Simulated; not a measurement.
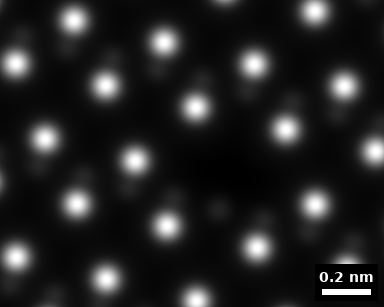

Dark-field STEM-like image of SnO (P4/nmm, No. 129) along [100]. Simulated incoherent Z contrast: every atom adds Z^1.7 spread by a probe of 0.77 Å full width; channelling and multiple scattering are left out. The probe carries 15 % of its weight in a tail 2.5 times as wide. The display is stretched by a gamma of 0.65; percentages refer to the linear signal.

The sample is 1 repeat (3.9 Å) thick. One point defect was put into the perfect crystal, without relaxing the atoms around it. Brightness is counted from the darkest point of the image. Host structure: the geometry relaxed with DFT PBE, scalar-relativistic, plane waves, PAW.

**Where is the defect (in Å from the left and the top edge), and what does its contrast suggest?**

At about 9 Å from the left and 8 Å from the top. The column has all but vanished there, which points to a vacancy or a much lighter atom. The column holds 1 atom (Sn) through the sample, and one Sn atom is missing, so its peak vanishes.

Timing: the PBE cell relaxation behind this (8 atoms in its input) took 4.6 min (wall time) on one thread of Arm Neoverse V2, with a peak memory of 0.71 GiB. The host was shared with other jobs. The program was a development build.
